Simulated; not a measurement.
# BaO2 (I4/mmm): notebook

The runs below take BaO2 through elastic constants, phonons, with LDA.

Program: an electronic-structure code. These are calculated values, not measurements. Logs are shortened: lines on timing, memory, paths and dates and some standing lists are left out, and cuts for length are marked.

## 1. The crystal as given

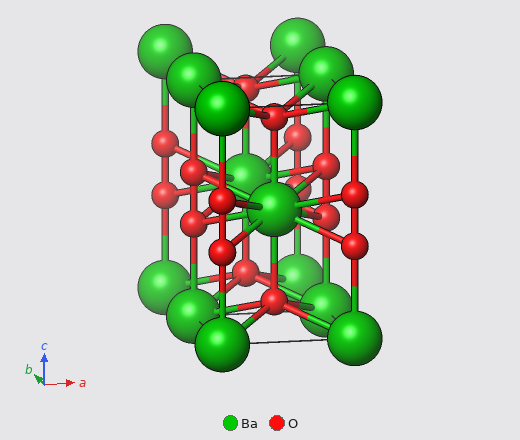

The structure, seen slightly off an axis (barium green, oxygen red).

## 2. Elastic constants, LDA

input.yaml

```yaml
crystal:
  lattice:
    - [-1.9008, 1.9008, 3.3893]
    - [1.9008, -1.9008, 3.3893]
    - [1.9008, 1.9008, -3.3893]
  atoms:
    - { symbol: Ba, position: [0.0, 0.0, 0.0] }
    - { symbol: O, position: [0.6093, 0.6093, 0.0] }
    - { symbol: O, position: [0.3907, 0.3907, 0.0] }
hamiltonian:
  xc: lda
  pseudopotentials: { kind: paw }
kpoints:
  mp_grid: { grid: [7, 7, 7] }
scf:
  occupations: { method: fixed }
output:
  forces: true
  stress: true
elastic:
  mode: relaxed_ion
  stencil: two_point
```

Potentials or basis: built-in PAW.

The run is started by

```
$ dft run input.yaml --threads 2 --pin off --max-ram 5632MiB --backend cpu --events-out ev --progress --plain --runs-dir out
```

The program printed:

```text
Warning: RAYON_NUM_THREADS=2 ignored (pool sized by the plan → 2); use --threads N
Engine: dft, x86_64-unknown-linux-gnu
Pseudopotentials: kind: paw
Pseudopotential: Ba, paw, valence charge 10, recommended cutoff 420 eV (normal), Ba.paw
Pseudopotential: O, paw, valence charge 6, recommended cutoff 420 eV (normal), O.paw
Functional definition: SPW92
  exchange = slater_x
  correlation = pw_c
Crystal: 3 atoms, lattice volume = 48.983 Å³
Basis set: ecut = 420 eV, 959 PW (Γ)
Bands: 15, of which v1, the nominal top of the filled ones, is band 11 counted from 1 (10 counted from 0)
Symmetry: 16 space group operations
Space group: I4/mmm (ITA 139), of the structure as read, at distance tolerance 3.7e-5 Å
k-points: 40 of 343
Non-local potential: Ba, projectors of the file, l = 0: 3, l = 1: 2, l = 2: 2, l = 3: 2
Non-local potential: O, projectors of the file, l = 0: 2, l = 1: 2, l = 2: 1
PAW form: soft (Blöchl's): semilocal exchange-correlation on the pseudo side does not see the compensation charge
PAW frozen core: Ba, regenerated for the run's functional, and the local potential with it (the file was generated under x = pbe(κ = 0.804, μ = 0.2195149727645171), c = pbe(β = 0.06672455060314922))
PAW frozen core: O, regenerated for the run's functional, and the local potential with it (the file was generated under x = pbe(κ = 0.804, μ = 0.2195149727645171), c = pbe(β = 0.06672455060314922))
PAW one-centre angular grid: Ba, 194 points (default); XC on 64 Gauss nodes
PAW one-centre angular grid: O, 110 points (default); XC on 64 Gauss nodes
Initial density: superposition of atomic densities (neutral atoms: chi_scale 0, normalization atom), corrected by the library's trained network
Initial wavefunctions: pseudopotential atomic-orbital guess
Functional: x = slater, c = lda
SCF iter   1: F=—  HF=-6891.034432 eV  |F-HF|=—  |Δ(HF+E_count)|=         —  Δρ=1.58e-2  dr2=1.11e-1  ethr=1.77e-3  ⟨swp⟩=4.2  Hψ=3192  notcnv=0  defer=61
preconditioner: auto → none  [insulator: Δε(μ)=1.823 eV  Ē_g=13.716 eV  n_scr=14 (ndim 8)  ℏωp=23.7 eV  f_vac=0.009  ε∞_Penn≈4.0]
SCF iter   2: F=—  HF=-6891.014040 eV  |F-HF|=—  |Δ(HF+E_count)|=   2.04e-2  Δρ=9.57e-3  dr2=3.62e-2  ethr=5.05e-4  ⟨swp⟩=2.9  Hψ=1419  notcnv=0  defer=77
SCF iter   3: F=—  HF=-6891.003722 eV  |F-HF|=—  |Δ(HF+E_count)|=   1.03e-2  Δρ=2.00e-3  dr2=1.04e-3  ethr=1.65e-4  ⟨swp⟩=3.0  Hψ=938  notcnv=0  defer=80
SCF iter   4: F=—  HF=-6891.003549 eV  |F-HF|=—  |Δ(HF+E_count)|=   1.72e-4  Δρ=2.78e-4  dr2=2.00e-5  ethr=4.73e-6  ⟨swp⟩=3.0  Hψ=1064  notcnv=0  defer=80
SCF iter   5: F=—  HF=-6891.003545 eV  |F-HF|=—  |Δ(HF+E_count)|=   4.21e-6  Δρ=3.24e-5  dr2=1.62e-7  ethr=9.09e-8  ⟨swp⟩=2.0  Hψ=799  notcnv=0  defer=65
SCF iter   6: F=—  HF=-6891.003545 eV  |F-HF|=—  |Δ(HF+E_count)|=   2.38e-7  Δρ=7.95e-6  dr2=1.86e-8  ethr=7.36e-10  ⟨swp⟩=2.3  Hψ=994  notcnv=0  defer=46
SCF iter   7: F=—  HF=-6891.003545 eV  |F-HF|=—  |Δ(HF+E_count)|=   3.02e-9  Δρ=1.14e-6  dr2=4.29e-10  ethr=8.47e-11  ⟨swp⟩=2.0  Hψ=876  notcnv=0  defer=46
SCF iter   8: F=—  HF=-6891.003545 eV  |F-HF|=—  |Δ(HF+E_count)|=  7.19e-11  Δρ=7.18e-8  dr2=7.74e-13  ethr=1.95e-12  ⟨swp⟩=2.0  Hψ=852  notcnv=0  defer=46
SCF iter   9: F=-6891.003545 eV  HF=-6891.003545 eV  |F-HF|=9.09e-13  |Δ(HF+E_count)|=    0.00e0  Δρ=1.11e-8  dr2=3.44e-14  ethr=1.00e-12  ⟨swp⟩=8.0  Hψ=3824  notcnv=0
SCF 1 converged in 9 iterations: F = -6891.003545 eV  dr2 = 3.44e-14
relax step   1: F+E_penalty+E_count = -6891.00354480 eV  Δ(F+E_penalty+E_count) = +0.000e0 eV  max|allowed force component| = 5.762e-1 eV/Å  Δτ_max = 0.0000 Å  (9 SCF iters, accepted)
Initial density: handed on by an earlier stage of this run
Initial wavefunctions: pseudopotential atomic-orbital guess (no wavefunctions were taken with the density)
iter 1 solved again at ethr=7.53e-4 eV; its pass at ethr=3.10e-3 eV (dr2=1.66e-1 eV) is discarded
SCF iter   1: F=—  HF=-6891.072137 eV  |F-HF|=—  |Δ(HF+E_count)|=         —  Δρ=1.98e-2  dr2=1.60e-1  ethr=7.53e-4  ⟨swp⟩=1.0  Hψ=4102  notcnv=0  defer=36
preconditioner: auto → none  [insulator: Δε(μ)=2.170 eV  Ē_g=13.892 eV  n_scr=14 (ndim 8)  ℏωp=23.7 eV  f_vac=0.000  ε∞_Penn≈3.9]
SCF iter   2: F=—  HF=-6891.014180 eV  |F-HF|=—  |Δ(HF+E_count)|=   5.80e-2  Δρ=7.14e-3  dr2=2.12e-2  ethr=7.29e-4  ⟨swp⟩=3.0  Hψ=969  notcnv=0  defer=78
SCF iter   3: F=—  HF=-6891.009361 eV  |F-HF|=—  |Δ(HF+E_count)|=   4.82e-3  Δρ=2.51e-3  dr2=2.78e-3  ethr=9.63e-5  ⟨swp⟩=3.0  Hψ=1077  notcnv=0  defer=80
SCF iter   4: F=—  HF=-6891.008736 eV  |F-HF|=—  |Δ(HF+E_count)|=   6.26e-4  Δρ=8.42e-4  dr2=2.80e-4  ethr=1.26e-5  ⟨swp⟩=2.9  Hψ=877  notcnv=0  defer=80
SCF iter   5: F=—  HF=-6891.008718 eV  |F-HF|=—  |Δ(HF+E_count)|=   1.76e-5  Δρ=1.29e-4  dr2=4.35e-6  ethr=1.27e-6  ⟨swp⟩=2.0  Hψ=899  notcnv=0  defer=76
SCF iter   6: F=—  HF=-6891.008720 eV  |F-HF|=—  |Δ(HF+E_count)|=   1.76e-6  Δρ=1.72e-5  dr2=7.69e-8  ethr=1.98e-8  ⟨swp⟩=2.0  Hψ=995  notcnv=0  defer=53
SCF iter   7: F=—  HF=-6891.008719 eV  |F-HF|=—  |Δ(HF+E_count)|=   1.05e-6  Δρ=1.58e-6  dr2=6.23e-10  ethr=3.49e-10  ⟨swp⟩=2.6  Hψ=982  notcnv=0  defer=47
SCF iter   8: F=—  HF=-6891.008719 eV  |F-HF|=—  |Δ(HF+E_count)|=  1.29e-10  Δρ=1.09e-7  dr2=2.60e-12  ethr=2.83e-12  ⟨swp⟩=2.3  Hψ=1017  notcnv=0  defer=47
SCF iter   9: F=—  HF=-6891.008719 eV  |F-HF|=—  |Δ(HF+E_count)|=  9.09e-13  Δρ=2.58e-8  dr2=3.34e-13  ethr=1.00e-12  ⟨swp⟩=5.1  Hψ=2494  notcnv=0
SCF iter  10: F=-6891.008719 eV  HF=-6891.008719 eV  |F-HF|=9.09e-13  |Δ(HF+E_count)|=    0.00e0  Δρ=4.44e-9  dr2=7.28e-15  ethr=1.00e-12  ⟨swp⟩=4.1  Hψ=2082  notcnv=0
SCF 2 converged in 10 iterations: F = -6891.008719 eV  dr2 = 7.28e-15
relax step   2: F+E_penalty+E_count = -6891.00871867 eV  Δ(F+E_penalty+E_count) = -5.174e-3 eV  max|allowed force component| = 3.109e-1 eV/Å  Δτ_max = 0.0058 Å  (10 SCF iters, accepted)
Initial wavefunctions: those handed on with the density
iter 1 solved again at ethr=5.12e-6 eV; its pass at ethr=3.10e-3 eV (dr2=1.13e-3 eV) is discarded
SCF iter   1: F=—  HF=-6891.010967 eV  |F-HF|=—  |Δ(HF+E_count)|=         —  Δρ=2.97e-3  dr2=1.11e-3  ethr=5.12e-6  ⟨swp⟩=1.9  Hψ=2902  notcnv=0  defer=78
preconditioner: auto → none  [insulator: Δε(μ)=2.044 eV  Ē_g=13.920 eV  n_scr=14 (ndim 8)  ℏωp=23.7 eV  f_vac=0.000  ε∞_Penn≈3.9]
SCF iter   2: F=—  HF=-6891.010768 eV  |F-HF|=—  |Δ(HF+E_count)|=   1.99e-4  Δρ=1.33e-3  dr2=2.94e-4  ethr=5.05e-6  ⟨swp⟩=2.8  Hψ=1129  notcnv=0  defer=77
SCF iter   3: F=—  HF=-6891.010726 eV  |F-HF|=—  |Δ(HF+E_count)|=   4.29e-5  Δρ=8.04e-4  dr2=6.58e-5  ethr=1.34e-6  ⟨swp⟩=2.4  Hψ=908  notcnv=0  defer=69
SCF iter   4: F=—  HF=-6891.010719 eV  |F-HF|=—  |Δ(HF+E_count)|=   6.89e-6  Δρ=2.79e-4  dr2=6.33e-6  ethr=2.99e-7  ⟨swp⟩=2.1  Hψ=764  notcnv=0  defer=39
SCF iter   5: F=—  HF=-6891.010717 eV  |F-HF|=—  |Δ(HF+E_count)|=   1.19e-6  Δρ=5.22e-5  dr2=1.75e-7  ethr=2.88e-8  ⟨swp⟩=2.5  Hψ=890  notcnv=0  defer=12
SCF iter   6: F=—  HF=-6891.010717 eV  |F-HF|=—  |Δ(HF+E_count)|=   7.02e-7  Δρ=5.02e-6  dr2=1.73e-9  ethr=7.95e-10  ⟨swp⟩=2.2  Hψ=965  notcnv=0  defer=7
[... 334 lines left out ...]
SCF iter   3: F=—  HF=-6891.010638 eV  |F-HF|=—  |Δ(HF+E_count)|=  6.37e-12  Δρ=1.65e-7  dr2=2.80e-12  ethr=5.53e-14 (applied; sched 1.00e-12)  ⟨swp⟩=2.0  Hψ=1300  notcnv=0  defer=7
SCF iter   4: F=—  HF=-6891.010638 eV  |F-HF|=—  |Δ(HF+E_count)|=  5.46e-12  Δρ=5.40e-8  dr2=2.17e-13  ethr=1.27e-14 (applied; sched 1.00e-12)  ⟨swp⟩=2.0  Hψ=1214  notcnv=0  defer=7
SCF iter   5: F=-6891.010638 eV  HF=-6891.010638 eV  |F-HF|=1.82e-12  |Δ(HF+E_count)|=  4.55e-12  Δρ=9.73e-9  dr2=5.59e-15  ethr=1.00e-12  ⟨swp⟩=4.1  Hψ=3254  notcnv=0
SCF 39 converged in 5 iterations: F = -6891.010638 eV  dr2 = 5.59e-15
relax step   3: F+E_penalty+E_count = -6891.01063781 eV  Δ(F+E_penalty+E_count) = -9.732e-11 eV  max|allowed force component| = 1.284e-7 eV/Å  Δτ_max = 0.0000 Å  (5 SCF iters, accepted)
iter 1 solved again at ethr=1.00e-12 eV; its pass at ethr=3.10e-3 eV (dr2=6.95e-15 eV) is discarded
SCF iter   1: F=—  HF=-6891.010638 eV  |F-HF|=—  |Δ(HF+E_count)|=         —  Δρ=9.75e-9  dr2=5.68e-15  ethr=1.00e-12  ⟨swp⟩=1.0  Hψ=4490  notcnv=0  defer=1
SCF iter   2: F=-6891.010638 eV  HF=-6891.010638 eV  |F-HF|=1.82e-12  |Δ(HF+E_count)|=  9.09e-13  Δρ=4.84e-9  dr2=1.38e-15  ethr=1.00e-12  ⟨swp⟩=5.0  Hψ=3679  notcnv=0
SCF 40 converged in 2 iterations: F = -6891.010638 eV  dr2 = 1.38e-15
SCF converged after 10 iterations
Free energy (F): -6891.010726 eV
Harris-Foulkes:  -6891.010726 eV  (|F-HF|=1.82e-12)
Internal energy: -6891.010726 eV  (E = F + TS)
E sigma→0 (E₀):  -6891.010726 eV
Fermi energy:    8.474983 eV
--- Per-component energies (eV) ---
  E_band       = -33.501814
  E_kinetic    = 516.248752
  E_local      = -964.633387  (includes V_loc(G=0)·N_el)
  E_nonlocal   = 160.206870
  E_hartree    = 344.324982
  E_xc         = -312.706668
  E_vxc        = -323.357012  (∫ρ·V_xc dr)
  E_paw        = -5350.593312  (= ΣΔE_a)
  E_vpaw       = -110.621889  (= ΣTr[D̂ρ^β])
  E_aug_tail   = 0.004889  (compensation charges beyond the density's cutoff)
  E_ewald      = -1284.339210
  E_core_change = 0.476359  (= ΣΔE_core)
  E_smearing   = -0.000000  (= −TS)
  E_closure    = 0.000000  (closes the sum)
  Σ components = -6891.010726   (vs F -6891.010726, Δ=0.00e0)
--- Forces (eV/Å), atoms counted from 1 ---
  atom   1  Ba     0.00000000     0.00000000     0.00000000
  atom   2  O      0.00000000     0.00000000    -0.00000011
  atom   3  O      0.00000000     0.00000000     0.00000011
  max |Σ_I F_I| component: 3.47e-18 eV/Å
--- Stress (GPa, compression-positive) ---
       -4.477902       0.000000       0.000000
        0.000000      -4.477902       0.000000
        0.000000      -0.000000      -4.497575
  P = ⅓ Tr σ = -4.4845 GPa (-44.845 kbar)
--- Band table (eV; the first three rows and the last of 40) ---
  k-point 0: bands = ["-17.7220", "-12.3096", "-5.4942", "-2.3748", "-2.3748", "-2.3495", "1.9684", "4.7555", "4.7555", "7.3232", "7.3232", "11.6489", "12.9046", "13.8064", "15.5505"]
  k-point 1: bands = ["-17.6358", "-12.4248", "-5.5653", "-2.5747", "-2.3338", "-2.2530", "2.0688", "4.0036", "4.8048", "7.0724", "7.7138", "12.5288", "13.7419", "13.8293", "15.1592"]
  k-point 2: bands = ["-17.4544", "-12.5782", "-5.7551", "-2.9901", "-2.7079", "-2.1962", "2.3254", "3.8885", "4.9700", "6.5700", "8.2746", "13.6034", "14.7449", "14.8393", "14.8715"]
  k-point 39: bands = ["-17.4955", "-12.4947", "-6.7014", "-2.6841", "-2.5864", "-1.5962", "2.9102", "4.5529", "4.5984", "8.4589", "8.4750", "10.9323", "13.0031", "14.7667", "15.2915"]
--- Elastic constants: 4 strain directions × 2 members + reference (group order 16) ---
  dense FFT box of the reference and of every strained cell: 30×30×30
  strains applied: 11, 33, 23, 12; error gains: componentwise 1.00 (the most a stress slope's error grows in a printed constant), spectral 1.41 (1 for all six strains in a standard setting)
  reference relaxed by the batch: 5 steps; max|allowed force component| 5.76e-1 eV/Å at the deck's positions, 9.87e-8 at the last accepted step, 1.07e-7 by the solve of record
  largest displacement 1.2e-2 Å; the constants are those of the deck's cell at these positions:
  atoms:
    - { symbol: Ba, position: [1.7060784193164834e-19, 1.7060784193164834e-19, -7.965314717256659e-36] }
    - { symbol: O, position: [0.6075004400304886, 0.6075004400304886, 7.712305754144231e-36] }
    - { symbol: O, position: [0.3924995599695114, 0.3924995599695114, 2.5300896311242498e-37] }
  C = ∂σ_k/∂η_j (tension-positive GPa; Voigt order 11 22 33 23 13 12):
       126.138     54.928     32.673     -0.000      0.000      0.000
        54.928    126.138     32.673      0.000      0.000      0.000
        32.467     32.467    123.539     -0.000      0.000      0.000
         0.000      0.000     -0.000     32.793      0.000      0.000
         0.000      0.000      0.000      0.000     32.793      0.000
         0.000      0.000     -0.000      0.000      0.000     43.974
  reference stress σ⁰ (GPa):      4.478      4.478      4.498      0.000     -0.000     -0.000
  C* (energy form; C + prestress term) asymmetry max|C*_kj − C*_jk| = 1.858e-1 GPa — a small one proves nothing (zero by symmetry where the batch's group is 432, −43m or m−3m); a large one is finite-difference/SCF noise where every solve meets its electron count
  moduli (Voigt/Reuss/Hill, GPa): K = 68.44/67.97/68.21   G = 38.96/37.85/38.41   E = 97.01   ν = 0.263
  mechanically stable: yes (min eigenvalue of sym C = 32.79 GPa)
  the stresses are not corrected for the forces that the relaxations left standing (`elastic.f_tol`)
  strain η (Voigt 11):  stress-route row diagonal C_11 = 126.14 GPa, energy-path curvature d²(F+E_count+ΔE)/dδ²/Ω₀ = 127.52 GPa
         δ    σ_11 (GPa)             F (eV)   n_scf  n_hpsi   n_pw
    -2.000e-3       4.2257       -6891.0133212       2    9591    969   relax 2 steps, max|allowed force component| 6.05e-7 eV/Å
     2.000e-3       4.7303       -6891.0078577       2    9557    971   relax 3 steps, max|allowed force component| 1.10e-7 eV/Å
  strain η (Voigt 33):  stress-route row diagonal C_33 = 123.54 GPa, energy-path curvature d²(F+E_count+ΔE)/dδ²/Ω₀ = 124.61 GPa
         δ    σ_33 (GPa)             F (eV)   n_scf  n_hpsi   n_pw
    -2.000e-3       4.2469       -6891.0133780       2    5987    969   relax 5 steps, max|allowed force component| 4.11e-8 eV/Å
     2.000e-3       4.7410       -6891.0079520       2    5977    983   relax 4 steps, max|allowed force component| 7.73e-7 eV/Å
  strain η (Voigt 23):  stress-route row diagonal C_44 = 32.79 GPa, energy-path curvature d²(F+E_count+ΔE)/dδ²/Ω₀ = 31.27 GPa
         δ    σ_23 (GPa)             F (eV)   n_scf  n_hpsi   n_pw
    -2.000e-3      -0.0656       -6891.0107300       2   15028    970   relax 3 steps, max|allowed force component| 3.75e-5 eV/Å
     2.000e-3       0.0656       -6891.0107300       2   15080    970   relax 3 steps, max|allowed force component| 3.75e-5 eV/Å
  strain η (Voigt 12):  stress-route row diagonal C_66 = 43.97 GPa, energy-path curvature d²(F+E_count+ΔE)/dδ²/Ω₀ = 42.43 GPa
         δ    σ_12 (GPa)             F (eV)   n_scf  n_hpsi   n_pw
    -2.000e-3      -0.0879       -6891.0106378       2    9617    970   relax 3 steps, max|allowed force component| 1.22e-7 eV/Å
     2.000e-3       0.0879       -6891.0106378       2    9573    970   relax 3 steps, max|allowed force component| 1.28e-7 eV/Å
```

Wall time 30 s (2 threads of Intel Xeon Platinum 8488C (Sapphire Rapids), shared host); peak memory 0.46 GiB.

What came out:

| Quantity | Value |
| --- | --- |
| Free energy | -6891.0107 eV |
| Pressure | -4.5 GPa |
| Band gap on the k mesh | 2.03 eV, indirect (least direct gap 2.04 eV) |
| Voigt bulk modulus | 68 GPa |

Levels at points of the mesh, in eV from the valence-band top:
```
           k point  band 9  band 10  band 11  band 12  band 13  band 14
(0.00, 0.00, 0.00)   -3.72    -1.15    -1.15     3.17     4.43     5.33
```

Elastic tensor in Voigt notation (GPa, in the Cartesian axes of the cell as first typed):
```
126  55  33   0   0   0
 55 126  33   0   0   0
 32  32 124   0   0   0
  0   0   0  33   0   0
  0   0   0   0  33   0
  0   0   0   0   0  44
```

Caveat: the cell is more than 3 GPa from zero pressure, which shifts response properties; odd divisions of the mesh miss points on the zone boundary, where band edges often lie, so the gap on the mesh can be too wide; the pressure holds a Pulay correction of +0.7 GPa for the finite cutoff; spin-orbit coupling is left out, which moves the levels of the heavy elements; the PAW data sets come from PBE, with cores solved anew for the run's functional, which leaves a small shift of forces and pressure.

(Continued in part 2 of 2.)
